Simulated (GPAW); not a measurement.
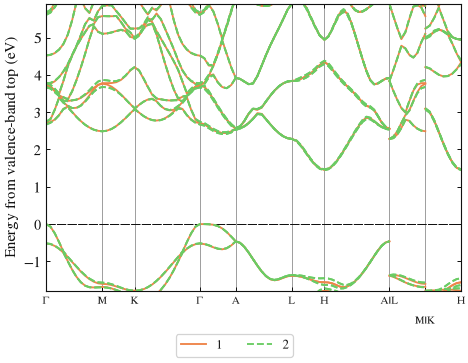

Band structures of BaH$_{2}$, space group P6_3/mmc, 6 atoms in the cell (a = 4.462 Å, c = 6.055 Å (hexagonal axes)), by two methods on the same cell. Each is counted from its own valence-band top.

> Which curve is which? The methods: PBEsol, PBEsol+SOC.

1 is PBEsol; 2 is PBEsol+SOC. PBEsol gives a gap of 1.46 eV along the path and PBEsol+SOC gives a gap of 1.45 eV along the path. Spin-orbit coupling splits levels that are degenerate without it.

Settings. PBEsol: PAW data sets generated in the run's folder for this functional, no spin polarisation, no spin-orbit coupling, 6×6×4 k mesh, 600 eV cutoff, Fermi-Dirac smearing of 0.05 eV (GPAW). PBEsol+SOC: PAW data sets generated in the run's folder for this functional, spin-orbit coupling, no magnetisation, 7×7×5 k mesh, 600 eV cutoff, Fermi-Dirac smearing of 0.05 eV (GPAW 26.7.0).

Bands are joined in order of energy. LDA, GGA and most meta-GGA functionals understate gaps. The usual form of BaH2 is orthorhombic (cotunnite). PBEsol+SOC: spin-orbit coupling was added after a scalar SCF, so levels and gaps hold it while energy, forces, pressure and moments don't. PBEsol+SOC: this program's spin-orbit splittings come out too wide for heavy elements.

Of two timed runs behind this (PBEsol band structure; inputs of 6 atoms), the shorter needed 3.5 min of wall time and the longer 6.6 min, on one thread of Arm Neoverse V1 or Intel Xeon at 2.5 GHz (Skylake/Cascade Lake). The hosts were shared with other jobs.
